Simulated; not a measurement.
A series of calculations on TaS$_{2}$

## 1. Relaxation

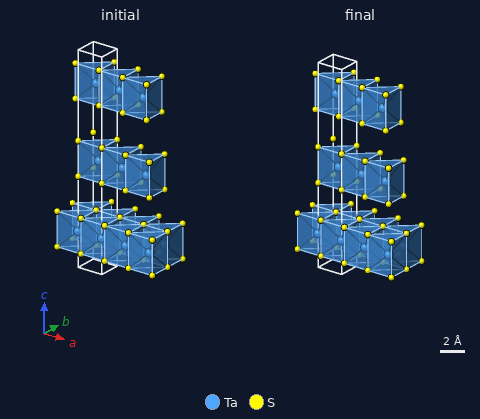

The structure of solid TaS₂ (set up in R3m) before (left) and after (right) a relaxation, at one scale.

The picture is a polyhedral view of the conventional cell (3 times the calculation's cell), repeated 3 × 1 × 1 with one cell outlined, seen slightly off an axis. Lengths and directions refer to the drawn axes.

Level of theory: DFT PBE+D3(BJ), scalar-relativistic, plane waves, PAW.

Input file:
```yaml
crystal:
  lattice:
    - [1.6688130158, 0.9634896439, 6.328413583]
    - [-1.6688130158, 0.9634896439, 6.328413583]
    - [0.0, -1.9269792878, 6.328413583]
  atoms:
    - { symbol: Ta, position: [0.83325101, 0.83325101, 0.83325101] }
    - { symbol: S, position: [0.41819492, 0.41819492, 0.41819492] }
    - { symbol: S, position: [0.58155407, 0.58155407, 0.58155407] }
basis:
  ecutwfc: 420
kpoints:
  mp_grid: { grid: [15, 15, 15] }
hamiltonian:
  xc: pbe
  dispersion: d3bj
scf:
  occupations: { method: gaussian, width: 0.1 }
output:
  forces: true
  stress: true
  eigenvalues: true
  write_density: true
  write_potential: true
  elf: true
  volumetric_format: npy
relax:
  adjacent_minimum: "off"
  f_tol: 0.005
  max_steps: 80
  cell: { stress_tol: 0.05 }
```

Launched with:
```bash
dft run input.yaml --threads 1 --pin off --max-ram 3072MiB --backend cpu --events-out ev --progress --plain --runs-dir out
```

Summarise the run.

The atom that moves furthest relative to the cell is S2 (0.11 Å along +c). Ta stays in place. Cell: a = b 3.338 → 3.301 Å (−1.1 %), c 18.985 → 17.881 Å (−5.8 %). Volume −7.9 %. Among the contacts that change: Ta1–Ta1 3.338 → 3.301 Å, Ta1–S2 2.474 → 2.469 Å. The space group stays R3m (No. 160). Over 5 accepted moves (7 points after the start) the energy falls by 44.2 meV per cell of the calculation. Largest force component: 0.2 eV/Å at the start, 0.00055 eV/Å at the end. The pressure goes from −1.77 to −0.01 GPa. The line search rejected the trial step at point 1 of the run, counted from 0. At 1 point the geometry stayed and the basis and grid were re-selected for the new cell (energy shift of 0.5 meV per cell of the calculation at most each time).

## 2. A change

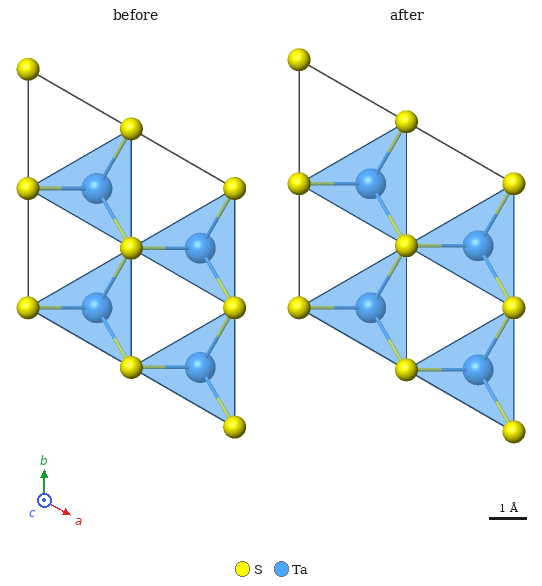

Left: a slab of composition TaS$_{2}$ (cut from the R3m phase). Right: the same structure after one change, at the same scale. A polyhedral model of the 2 × 2 repeat of the cell, outlined in the plane, without the vacuum, seen along the c axis.

These are results of an electronic-structure code, DFT PBE+D3(BJ), scalar-relativistic, plane waves, PAW, not measurements. Set-up: plane-wave cutoff 420 eV; k-point mesh 15 × 15 × 1; occupations gaussian; smearing width 0.1 eV; no spin polarisation.

What distinguishes the right structure from the left one?

Answer. The sheet is strained in its plane (biaxially) by +4.0 %. The atoms are relaxed.

What does the change do?

Answer. Energy change: +48.0 meV per atom. In the plane the drawn cell goes a 6.624 → 6.889 Å (+4.0 %), b 6.624 → 6.889 Å (+4.0 %). The largest moves relative to the cell and the layer's centre, 0.039 Å, are those of S atoms. Ta stays in place. Near-neighbour distances before and after: S–Ta 2.472 → 2.508 Å.

Limits of the set-up: the cell has an odd number of electrons but was run without spin polarisation.

## 3. Series

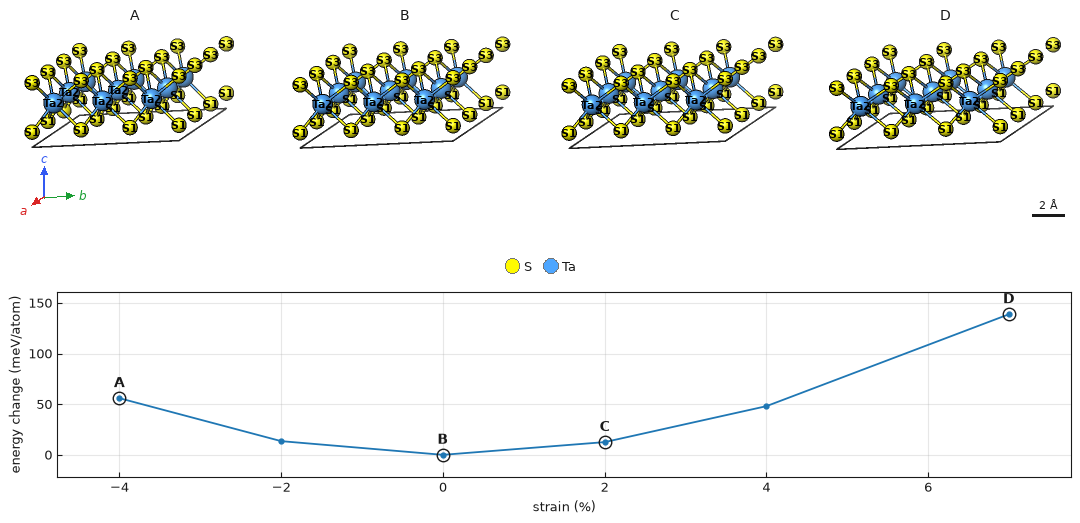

Members of a series of calculations on a slab of composition TaS₂ (cut from the R3m phase), marked on the first curve. The picture is a ball-and-stick view of the 3 × 3 repeat of the cell, outlined in the plane, without the vacuum, seen slightly off an axis.

Theory: DFT PBE+D3(BJ), scalar-relativistic, plane waves, PAW. (plane-wave cutoff 420 eV; k-point mesh 15 × 15 × 1; occupations gaussian; smearing width 0.1 eV; no spin polarisation)

> Which kind of strain is it, and how does the structure respond?

A sheet under strain in its plane, biaxially. A (strain −4.0 %): energy change 55.9 meV/atom. B (strain 0.0 %): energy change 0.0 meV/atom. C (strain 2.0 %): energy change 12.6 meV/atom. D (strain 7.0 %): energy change 139 meV/atom. The rest compares A with D. In the plane the drawn cell goes a 9.539 → 10.632 Å (+11.5 %), b 9.539 → 10.632 Å (+11.5 %). Near-neighbour distances before and after: S–Ta 2.442 → 2.538 Å.

Limits of the set-up: the cell has an odd number of electrons but was run without spin polarisation.

Wall-clock times with 3 atoms in the input, where recorded: PBE+D3(BJ) relaxation (5 runs), 34 to 63 s each on one thread (processor not recorded); PBE+D3(BJ) cell relaxation, 46 s on one thread of Intel Xeon Platinum 8488C (Sapphire Rapids). The times give a sense of scale, and aren't a controlled comparison. Some hosts were shared, so the times are rough. The program was a development build.
